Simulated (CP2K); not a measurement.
# Geometry relaxation of PtS2 (part 3 of 4)

Continued. System: PtS2 (P-3m1, 3 atoms in the cell). Method: DFT, PBE, Gaussian and plane waves, basis SZV-MOLOPT-SR-GTH, GTH potentials (CP2K 2026.2); 5×5×5 k-mesh. The structure derives from an entry of the Crystallography Open Database. The geometry comes from this level: r2scan-rvv10.

Geometry of the input (Å; fractional positions):
```
3.5526  0.0000  0.0000
-1.7763  3.0767  0.0000
-0.0000  0.0000  5.1228
Pt 0.0000  -0.0000  -0.0000
S  0.3333  0.6667  0.2393
S  0.6667  0.3333  0.7607
```

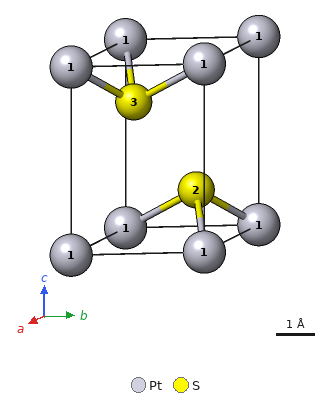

**Figure 1.** The structure as given in the input (ball-and-stick view of the cell of the calculation, seen slightly off an axis; atoms are numbered from 1 in the order of the input).

**What the program printed, continued**
```
 CELL| Volume [angstrom^3]:                                            62.027783
 CELL| Vector a [angstrom]:       3.678     0.000     0.000   |a| =     3.678235
 CELL| Vector b [angstrom]:      -1.776     3.222     0.000   |b| =     3.678619
 CELL| Vector c [angstrom]:       0.000     0.000     5.234   |c| =     5.234330
 CELL| Angle (b,c), alpha [degree]:                                    90.000000
 CELL| Angle (a,c), beta  [degree]:                                    90.000000
 CELL| Angle (a,b), gamma [degree]:                                   118.861166
 CELL| Numerically orthorhombic:                                              NO
 CELL| Periodicity                                                           XYZ

 Extrapolation method: initial_guess

 Number of electrons:                                                         30
 Number of occupied orbitals:                                                 15
 Number of molecular orbitals:                                                18

 Number of orbital functions:                                                 18
 Number of independent orbital functions:                                     18

 SCF WAVEFUNCTION OPTIMIZATION

  ------------------------------------------------------------------------------
     1 Broy./Diag. 0.30E+00    0.2     0.52701608      -140.1307438232 -1.40E+02
     2 Broy./Diag. 0.30E+00    0.3     0.03870363      -140.7457146363 -6.15E-01
     3 Broy./Diag. 0.30E+00    0.3     0.02188358      -140.3908559447  3.55E-01
     4 Broy./Diag. 0.30E+00    0.3     0.01099916      -140.2205606664  1.70E-01
     5 Broy./Diag. 0.30E+00    0.3     0.00047522      -140.2185972563  1.96E-03
     6 Broy./Diag. 0.30E+00    0.3     0.00063960      -140.2091950628  9.40E-03
     7 Broy./Diag. 0.30E+00    0.3     0.00008452      -140.2076193807  1.58E-03
     8 Broy./Diag. 0.30E+00    0.4     0.00012312      -140.2081665636 -5.47E-04
     9 Broy./Diag. 0.30E+00    0.3     0.00000446      -140.2080221407  1.44E-04
    10 Broy./Diag. 0.30E+00    0.3     0.00000865      -140.2081327049 -1.11E-04
    11 Broy./Diag. 0.30E+00    0.3     0.00000031      -140.2081446646 -1.20E-05

  *** SCF run converged in    11 steps ***

  Electronic density on regular grids:        -29.9999999949        0.0000000051
  Core density on regular grids:               29.9999999976       -0.0000000024
  Total charge density on r-space grids:        0.0000000027
  Total charge density g-space grids:           0.0000000027

  Overlap energy of the core charge distribution:               0.00000000005376
  Self energy of the core charge distribution:               -231.15653223070930
  Core Hamiltonian energy:                                     54.26425948998914
  Hartree energy:                                              53.31008752598320
  Exchange-correlation energy:                                -16.62595944975086
  Electronic entropic energy:                                  -0.00000000020745
  Fermi energy:                                                 0.34466004573287

  Total energy:                                              -140.20814466464151
  Total energy (extrapolated to T->0):                       -140.20814466453777

 ENERGY| Total FORCE_EVAL ( QS ) energy [hartree]           -140.208151758229747

 FORCES| Atomic forces [hartree/bohr]
 FORCES|   Atom     x               y               z               |f|
 FORCES|      1 -2.41723040E-14  1.07263335E-14 -5.88181765E-13   5.88775970E-13
 FORCES|      2  1.28553651E-03 -7.67082133E-04  1.81060567E-04   1.50791314E-03
 FORCES|      3 -1.28553651E-03  7.67082133E-04 -1.81060567E-04   1.50791314E-03
 FORCES| Sum    -2.03489569E-14  1.79358481E-14 -4.38394167E-14
 FORCES| Total atomic force                                       5.15525863E-14

 STRESS| Analytical stress tensor [bar]
 STRESS|                        x                   y                   z
 STRESS|      x        8.10477517837E+03  -1.08624389043E+04   5.85458665217E+03
 STRESS|      y       -1.08624389043E+04  -4.01381194036E+03  -3.49442243280E+03
 STRESS|      z        5.85458665217E+03  -3.49442243280E+03   1.48044643787E+03
 STRESS| 1/3 Trace                                             1.85713655863E+03
 STRESS| Determinant                                           2.60224902981E+11

 STRESS| Eigenvectors and eigenvalues of the analytical stress tensor [bar]
 STRESS|                        1                   2                   3
 STRESS| Eigenvalues  -1.03929062774E+04  -1.43875226962E+03   1.74030682229E+04
 STRESS|      x           0.505227575313     -0.341954960783      0.792345822189
 STRESS|      y           0.862972472317      0.195021833648     -0.466095479943
 STRESS|      z           0.004858926439      0.919256922300      0.393628126074

 SPGR STRESS| Symmetrized stress tensor [GPa]
 SPGR STRESS|                        x                   y                   z
 SPGR STRESS|      x        2.30459994114E-01   4.64372711400E-03  -4.22875001432E-18
 SPGR STRESS|      y        4.64372711400E-03   2.35642867974E-01  -1.64770451253E-17
 SPGR STRESS|      z       -4.22875001432E-18  -1.64770451253E-17   1.48044643787E-01
 SPGR STRESS| 1/3 Trace                                             2.04715835292E-01
 SPGR STRESS| Determinant                                           8.03655755929E-03

 SPGR STRESS| Eigenvectors and eigenvalues of the symmetrized stress tensor [GPa]
 SPGR STRESS|                        1                   2                   3
 SPGR STRESS| Eigenvalues   1.48044643787E-01   2.27733560524E-01   2.38369301564E-01
 SPGR STRESS|      x           0.000000000000      0.862353542156      0.506306595188
 SPGR STRESS|      y           0.000000000000     -0.506306595188      0.862353542156
 SPGR STRESS|      z           1.000000000000      0.000000000000     -0.000000000000

 OPT| **************************************************************************
 OPT| Step number                                                             16
 OPT| Optimization method                                                   BFGS
 OPT| Total energy [hartree]                                     -140.2081517582
 OPT| Internal pressure [bar]                                    2047.1583529152
 OPT| Effective energy change [hartree]                            -0.0000092898
 OPT| Predicted energy change [hartree]                            -0.0000050113
 OPT| Scaling factor                                                0.0000000000
 OPT| Step size                                                     0.0433427523
 OPT| Trust radius                                                  0.4724315332
 OPT| Decrease in energy                                                     YES
 OPT| Used time [s]                                                        4.324
 OPT|
 OPT| Maximum step size                                             0.0433427523
 OPT| Convergence limit for maximum step size                       0.0030000000
 OPT| Maximum step size is converged                                          NO
 OPT|
 OPT| RMS step size                                                 0.0117884441
 OPT| Convergence limit for RMS step size                           0.0015000000
 OPT| RMS step size is converged                                              NO
 OPT|
 OPT| Maximum gradient                                              0.0005506746
 OPT| Convergence limit for maximum gradient                        0.0003000000
 OPT| Maximum gradient is converged                                           NO
 OPT|
 OPT| RMS gradient                                                  0.0002063967
 OPT| Convergence limit for RMS gradient                            0.0003000000
 OPT| RMS gradient is converged                                              YES
 OPT|
 OPT| Pressure deviation [bar]                                   2047.1583529152
 OPT| Pressure tolerance [bar]                                    300.0000000000
 OPT| Pressure is converged                                                   NO
 OPT| **************************************************************************
 OPT| Estimated peak process memory after this step [MiB]                    208

 --------------------------
 OPTIMIZATION STEP:     17
 --------------------------

 CELL| Volume [angstrom^3]:                                            62.259103
 CELL| Vector a [angstrom]:       3.680     0.000     0.000   |a| =     3.679641
 CELL| Vector b [angstrom]:      -1.776     3.223     0.000   |b| =     3.680037
 CELL| Vector c [angstrom]:       0.000     0.000     5.249   |c| =     5.249198
 CELL| Angle (b,c), alpha [degree]:                                    90.000000
 CELL| Angle (a,c), beta  [degree]:                                    90.000000
 CELL| Angle (a,b), gamma [degree]:                                   118.848872
 CELL| Numerically orthorhombic:                                              NO
 CELL| Periodicity                                                           XYZ

 Extrapolation method: initial_guess

 Number of electrons:                                                         30
 Number of occupied orbitals:                                                 15
 Number of molecular orbitals:                                                18

 Number of orbital functions:                                                 18
 Number of independent orbital functions:                                     18

 SCF WAVEFUNCTION OPTIMIZATION

  ------------------------------------------------------------------------------
     1 Broy./Diag. 0.30E+00    0.2     0.52736039      -140.1298483616 -1.40E+02
     2 Broy./Diag. 0.30E+00    0.3     0.03892681      -140.7483265328 -6.18E-01
     3 Broy./Diag. 0.30E+00    0.4     0.02179900      -140.3920730141  3.56E-01
     4 Broy./Diag. 0.30E+00    0.3     0.01105273      -140.2207668334  1.71E-01
     5 Broy./Diag. 0.30E+00    0.3     0.00047722      -140.2186212931  2.15E-03
     6 Broy./Diag. 0.30E+00    0.3     0.00064781      -140.2092160947  9.41E-03
     7 Broy./Diag. 0.30E+00    0.3     0.00008464      -140.2076046579  1.61E-03
     8 Broy./Diag. 0.30E+00    0.3     0.00012474      -140.2081677567 -5.63E-04
     9 Broy./Diag. 0.30E+00    0.3     0.00000454      -140.2080192628  1.48E-04
    10 Broy./Diag. 0.30E+00    0.4     0.00000890      -140.2081313812 -1.12E-04
    11 Broy./Diag. 0.30E+00    0.4     0.00000033      -140.2081436414 -1.23E-05

  *** SCF run converged in    11 steps ***

  Electronic density on regular grids:        -29.9999999947        0.0000000053
  Core density on regular grids:               29.9999999976       -0.0000000024
  Total charge density on r-space grids:        0.0000000030
  Total charge density g-space grids:           0.0000000030

  Overlap energy of the core charge distribution:               0.00000000005310
  Self energy of the core charge distribution:               -231.15653223070930
  Core Hamiltonian energy:                                     54.26150263768371
  Hartree energy:                                              53.31199392342863
  Exchange-correlation energy:                                -16.62510797167489
  Electronic entropic energy:                                  -0.00000000013552
  Fermi energy:                                                 0.34286560149085

  Total energy:                                              -140.20814364135427
  Total energy (extrapolated to T->0):                       -140.20814364128651

 ENERGY| Total FORCE_EVAL ( QS ) energy [hartree]           -140.208150913209352

 FORCES| Atomic forces [hartree/bohr]
 FORCES|   Atom     x               y               z               |f|
 FORCES|      1  1.22676207E-14 -3.02808039E-15  2.14801735E-13   2.15173068E-13
 FORCES|      2  1.29915880E-03 -7.75551687E-04  7.80494672E-05   1.51505304E-03
 FORCES|      3 -1.29915880E-03  7.75551687E-04 -7.80494674E-05   1.51505304E-03
 FORCES| Sum     5.23843122E-15 -2.15723706E-15  6.07981276E-15
 FORCES| Total atomic force                                       8.31017187E-15

 STRESS| Analytical stress tensor [bar]
 STRESS|                        x                   y                   z
 STRESS|      x        6.79956913259E+03  -1.09105488423E+04   5.83450876213E+03
 STRESS|      y       -1.09105488423E+04  -5.36965107059E+03  -3.48397630590E+03
 STRESS|      z        5.83450876213E+03  -3.48397630590E+03   3.94518533761E+02
 STRESS| 1/3 Trace                                             6.08145531921E+02
 STRESS| Determinant                                           4.82453029162E+11

 STRESS| Eigenvectors and eigenvalues of the analytical stress tensor [bar]
 STRESS|                        1                   2                   3
 STRESS| Eigenvalues  -1.17777774450E+04  -2.53795347316E+03   1.61401675139E+04
 STRESS|      x           0.505299532650     -0.344161968890      0.791343744193
 STRESS|      y           0.862930748784      0.196436123318     -0.465578535006
 STRESS|      z           0.004785927959      0.918131465872      0.396247026826

 SPGR STRESS| Symmetrized stress tensor [GPa]
 SPGR STRESS|                        x                   y                   z
 SPGR STRESS|      x        9.92333988012E-02   2.02134668384E-03  -2.41128934582E-20
 SPGR STRESS|      y        2.02134668384E-03   1.01488896642E-01   1.25040554515E-17
 SPGR STRESS|      z       -2.41128934582E-20   1.25040554515E-17   3.94518533761E-02
 SPGR STRESS| 1/3 Trace                                             8.00580496064E-02
 SPGR STRESS| Determinant                                           3.97161899147E-04

 SPGR STRESS| Eigenvectors and eigenvalues of the symmetrized stress tensor [GPa]
 SPGR STRESS|                        1                   2                   3
 SPGR STRESS| Eigenvalues   3.94518533761E-02   9.80464857498E-02   1.02675809693E-01
 SPGR STRESS|      x           0.000000000000      0.862328157908      0.506349827767
 SPGR STRESS|      y          -0.000000000000     -0.506349827767      0.862328157908
 SPGR STRESS|      z           1.000000000000     -0.000000000000      0.000000000000

 OPT| **************************************************************************
 OPT| Step number                                                             17
 OPT| Optimization method                                                   BFGS
 OPT| Total energy [hartree]                                     -140.2081509132
 OPT| Internal pressure [bar]                                     800.5804960640
 OPT| Effective energy change [hartree]                             0.0000008450
 OPT| Predicted energy change [hartree]                            -0.0000031330
 OPT| Scaling factor                                                0.0000000000
 OPT| Step size                                                     0.0280967000
 OPT| Trust radius                                                  0.4724315332
 OPT| Decrease in energy                                                      NO
 OPT| Used time [s]                                                        4.391
 OPT|
 OPT| Maximum step size                                             0.0280967000
 OPT| Convergence limit for maximum step size                       0.0030000000
 OPT| Maximum step size is converged                                          NO
 OPT|
 OPT| RMS step size                                                 0.0078302501
 OPT| Convergence limit for RMS step size                           0.0015000000
 OPT| RMS step size is converged                                              NO
 OPT|
 OPT| Maximum gradient                                              0.0002379343
 OPT| Convergence limit for maximum gradient                        0.0003000000
 OPT| Maximum gradient is converged                                          YES
 OPT|
 OPT| RMS gradient                                                  0.0000871531
 OPT| Convergence limit for RMS gradient                            0.0003000000
 OPT| RMS gradient is converged                                              YES
 OPT|
 OPT| Pressure deviation [bar]                                    800.5804960640
 OPT| Pressure tolerance [bar]                                    300.0000000000
 OPT| Pressure is converged                                                   NO
 OPT| **************************************************************************
 OPT| Estimated peak process memory after this step [MiB]                    208

 --------------------------
 OPTIMIZATION STEP:     18
 --------------------------

 CELL| Volume [angstrom^3]:                                            62.328468
 CELL| Vector a [angstrom]:       3.681     0.000     0.000   |a| =     3.680959
 CELL| Vector b [angstrom]:      -1.776     3.225     0.000   |b| =     3.681362
 CELL| Vector c [angstrom]:       0.000     0.000     5.251   |c| =     5.250684
 CELL| Angle (b,c), alpha [degree]:                                    90.000000
 CELL| Angle (a,c), beta  [degree]:                                    90.000000
 CELL| Angle (a,b), gamma [degree]:                                   118.837196
 CELL| Numerically orthorhombic:                                              NO
 CELL| Periodicity                                                           XYZ

 Extrapolation method: initial_guess

 Number of electrons:                                                         30
 Number of occupied orbitals:                                                 15
 Number of molecular orbitals:                                                18

 Number of orbital functions:                                                 18
 Number of independent orbital functions:                                     18

 SCF WAVEFUNCTION OPTIMIZATION

  ------------------------------------------------------------------------------
     1 Broy./Diag. 0.30E+00    0.3     0.52741742      -140.1291986707 -1.40E+02
     2 Broy./Diag. 0.30E+00    0.3     0.03885952      -140.7487428811 -6.20E-01
     3 Broy./Diag. 0.30E+00    0.3     0.02177889      -140.3922678616  3.56E-01
     4 Broy./Diag. 0.30E+00    0.3     0.01104413      -140.2208590763  1.71E-01
     5 Broy./Diag. 0.30E+00    0.3     0.00047744      -140.2186430448  2.22E-03
     6 Broy./Diag. 0.30E+00    0.3     0.00064846      -140.2092108639  9.43E-03
     7 Broy./Diag. 0.30E+00    0.3     0.00008496      -140.2075977108  1.61E-03
     8 Broy./Diag. 0.30E+00    0.3     0.00012497      -140.2081633205 -5.66E-04
     9 Broy./Diag. 0.30E+00    0.3     0.00000458      -140.2080146087  1.49E-04
    10 Broy./Diag. 0.30E+00    0.3     0.00000897      -140.2081273358 -1.13E-04
    11 Broy./Diag. 0.30E+00    0.3     0.00000034      -140.2081397055 -1.24E-05
```

Cost: the PBE relaxation behind this (3 atoms in its input) needed 88 s of wall time on 2 threads of Arm Neoverse N1. Launch command: `cp2k.psmp -i run.inp`. The host was shared, so the time is rough.
